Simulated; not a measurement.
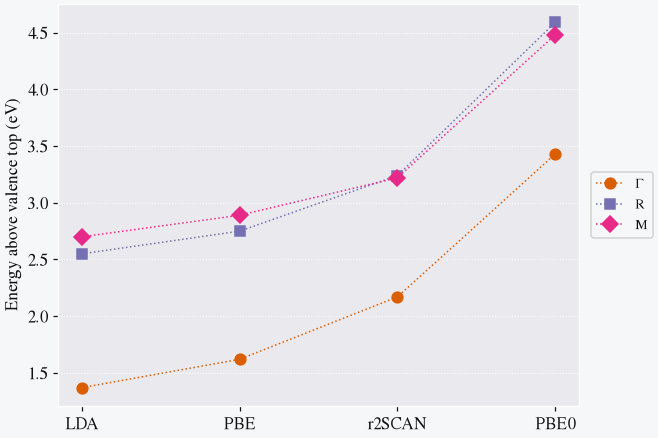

Lowest conduction level at each named k point, counted from the valence-band top at Γ, by several methods on one cell of Zn$_{2}$SeS, space group P-4m2 (No. 115), 4 atoms in the cell, relaxed with r2SCAN; a = 3.909 Å, c = 5.523 Å (tetragonal axes). All runs are without spin-orbit coupling and carry no moments.

```
method  program  Γ (eV)  R (eV)  M (eV)
   LDA  unnamed    1.37    2.55    2.70
   PBE  unnamed    1.62    2.75    2.89
r2SCAN  unnamed    2.17    3.24    3.22
  PBE0  unnamed    3.43    4.59    4.48
```

Estimate the G0W0@PBE values. It was run as: PBE, built-in PAW set, 4×4×4 k mesh, 420 eV cutoff, fixed occupations, G0W0 with empty bands 251, screening cutoff 120 eV and frequency treatment contour deformation.

Answer. It starts from PBE, whose row gives 1.62 eV at Γ. G0W0@PBE gives 2.73 eV at Γ, 3.88 eV at R and 3.75 eV at M, which is +1.11 eV from PBE at Γ.

Does G0W0@PBE shift these levels rigidly from PBE?

Answer. The shifts are +1.11 eV at Γ, +1.13 eV at R and +0.86 eV at M: a spread of 0.27 eV on a mean of 1.03 eV, so one shift describes them only roughly. Over all 7 corrected points, named or not, the shifts from that run's own start go from +0.86 to +1.22 eV.

How do the methods rank at Γ?

Answer. From low to high: LDA 1.37, PBE 1.62, r2SCAN 2.17, G0W0@PBE 2.73, PBE0 3.43 eV.

Settings. LDA: built-in PAW set, 6×6×6 k mesh, 420 eV cutoff, fixed occupations. PBE: built-in PAW set, 6×6×6 k mesh, 420 eV cutoff, Fermi-Dirac smearing of 0.02 eV. r2SCAN: built-in PAW set, 6×6×6 k mesh, 500 eV cutoff, fixed occupations. PBE0: built-in PAW set, 4×4×4 k mesh, 420 eV cutoff, fixed occupations.

These are five of the 8 methods that were run on this cell. Spin-orbit coupling is left out, which matters for Se. The cell comes from a database of computed structures, and whether it is the stable form of this composition wasn't checked. LDA, r2SCAN and PBE0: the PAW data sets were made with another functional. LDA, GGA and most meta-GGA functionals understate gaps. G0W0@PBE: the filled d shell of Zn makes such GW gaps lie low. G0W0@PBE: the k mesh is thin for GW. PBE0: the k mesh is thin for exact exchange. The GW values are at finite bands, cutoffs and mesh, short of the basis limit.

Run times: 5 timed runs behind this (inputs of 4 atoms) needed 12 s to 7.2 min of wall time each (median 30 s), on 2 threads of Arm Neoverse N1. Of these: LDA single point, 12 s; PBE band structure, 20 s; r2SCAN single point, 30 s; PBE0 single point, 2.6 min. Launch command: `dft run input.yaml --threads 2 --pin off --max-ram 2211MiB --backend cpu --events-out ev --progress --plain --runs-dir out`. This isn't a like-for-like benchmark. The hosts were shared, and the program was a development build.
